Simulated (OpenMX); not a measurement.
## Energy of HfB₂ along an even scaling of the cell

System: HfB₂ (3 atoms in the cell).
Method: Kohn-Sham DFT of a periodic cell, PBE, OpenMX 2013 PBE set, no spin polarisation (OpenMX 3.8.5).

The 7 runs differ only in the geometry, by an even scaling of the cell at fixed fractional positions. The structure derives from an entry of the Crystallography Open Database.

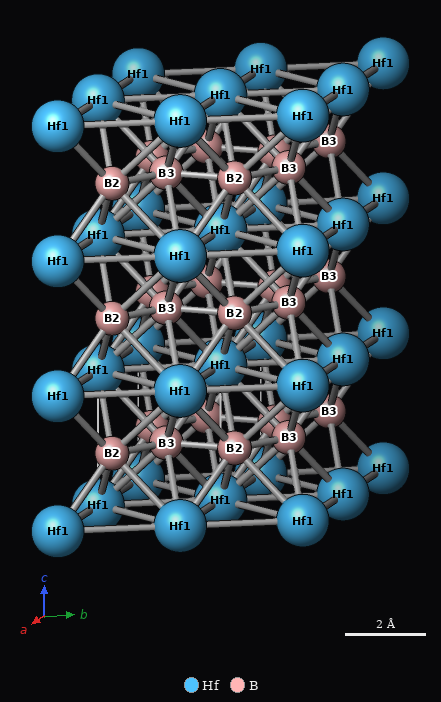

Figure 1. The structure of run 4 (ball-and-stick view of the cell of the calculation, repeated 2 × 2 × 3, seen slightly off an axis; atoms are numbered from 1 in the order of the input). An atom can appear more than once, as a periodic image.

## Input of run 4
```
System.CurrrentDirectory             ./
System.Name                          HfB2
DATA.PATH                            ./DFT_DATA13
level.of.stdout                      1
level.of.fileout                     0
Species.Number                       2
<Definition.of.Atomic.Species
  Hf  Hf7.0-s3p2d2           Hf_PBE13
  B   B7.0-s2p2              B_PBE13
Definition.of.Atomic.Species>

Atoms.Number                         3
Atoms.SpeciesAndCoordinates.Unit     FRAC
<Atoms.SpeciesAndCoordinates
    1  Hf    0.0000000000    0.0000000000    0.0000000000   6.000  6.000
    2  B     0.6666666667    0.3333333333    0.5000000000   1.500  1.500
    3  B     0.3333333333    0.6666666667    0.5000000000   1.500  1.500
Atoms.SpeciesAndCoordinates>

Atoms.UnitVectors.Unit               Ang
<Atoms.UnitVectors
     3.1400000000    0.0000000000    0.0000000000
    -1.5700000000    2.7193197679    0.0000000000
     0.0000000000    0.0000000000    3.4800000000
Atoms.UnitVectors>

scf.XcType                           GGA-PBE
scf.SpinPolarization                 off
scf.ElectronicTemperature            580.226
scf.energycutoff                     400.0
scf.maxIter                          100
scf.EigenvalueSolver                 band
scf.Kgrid                            11 11 9
scf.Mixing.Type                      rmm-diisk
scf.Init.Mixing.Weight               0.05
scf.Min.Mixing.Weight                0.001
scf.Max.Mixing.Weight                0.3
scf.Mixing.History                   25
scf.Mixing.StartPulay                8
scf.criterion                        1.0e-8
scf.stress.tensor                    on
MD.Type                              nomd
Band.dispersion                      on
Band.Nkpath                          9
<Band.kpath
    8   0.000000  0.000000  0.000000    0.500000  0.000000  0.000000  G M
    4   0.500000  0.000000  0.000000    0.333333  0.333333  0.000000  M K
    9   0.333333  0.333333  0.000000    0.000000  0.000000  0.000000  K G
    6   0.000000  0.000000  0.000000    0.000000  0.000000  0.500000  G A
    8   0.000000  0.000000  0.500000    0.500000  0.000000  0.500000  A L
    4   0.500000  0.000000  0.500000    0.333333  0.333333  0.500000  L H
    9   0.333333  0.333333  0.500000    0.000000  0.000000  0.500000  H A
    6   0.500000  0.000000  0.500000    0.500000  0.000000  0.000000  L M
    6   0.333333  0.333333  0.000000    0.333333  0.333333  0.500000  K H
Band.kpath>
```

Command:
```bash
openmx HfB2.dat -nt 1 > HfB2.std
```

Run 6 has the same physical settings and fractional positions; its lattice vectors (Å) are:
```
   3.181321    0.000000    0.000000
  -1.590660    2.755104    0.000000
   0.000000    0.000000    3.525795
```

## Results, with one run withheld

| run | volume per atom (Å³) | free energy per atom, from the lowest run given (meV) |
| --- | --- | --- |
| 1 | 9.311 | 40.42 |
| 2 | 9.509 | 19.53 |
| 3 | 9.707 | 6.28 |
| 4 | 9.905 | 0.00 |
| 5 | 10.103 | 0.03 |
| 6 | 10.301 | ? |
| 7 | 10.499 | 16.73 |

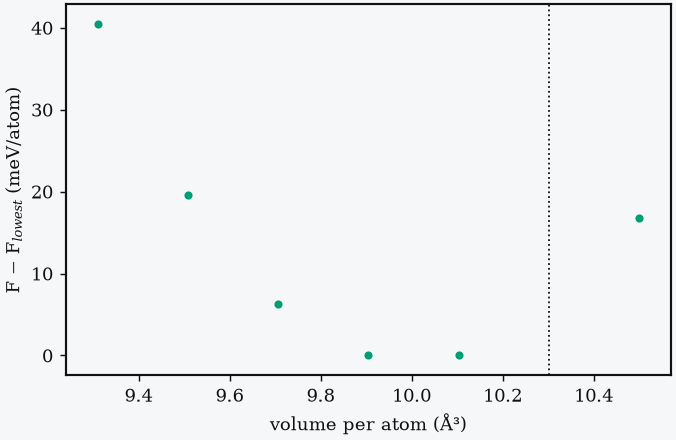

Figure 2. Free energy per atom of the runs given; the dotted line marks run 6.

What should run 6 give?

A cubic polynomial in V^(−2/3) (the Birch–Murnaghan form), fitted to the 6 runs given, misses them by at most 0.01 meV per atom. With x = V^(−2/3) − 0.21798 Å⁻², it reads F = 1.7198 + 1910.3 x + 3.7107e+05 x² − 1.0479e+05 x³ (meV per atom). At run 6 it gives 5.78 meV per atom, and the run itself gives 5.77. The fit has its minimum at 10.002 Å³ per atom, where V d²F/dV² gives 246 GPa. Cell shape and fractional positions are held, so this is the stiffness under even scaling; the relaxed bulk modulus wasn't computed.

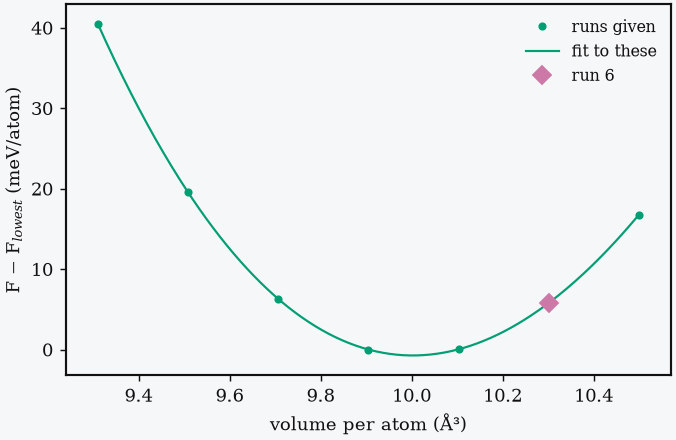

Figure 3. The fit and the withheld run.

## Some lines of the output (run 6)
```
[...]
  Cell_Volume =    208.544633415315 (Bohr^3)
        Total energy (Hartree) at MD = 1
   kloop=0
   kloop=1
   kloop=544
```

Notes: Spin–orbit coupling is left out, which matters for Hf. With a small basis of atomic orbitals these values can differ much from converged plane-wave results.

Wall-clock times with 3 atoms in the input: PBE single point (6 runs), 2.6 to 3.2 min each; PBE band structure, 3.4 min. They ran on one thread of Intel Xeon 6975P-C (Granite Rapids). Each time covers all that its run computed. The hosts were shared, so the times are rough.
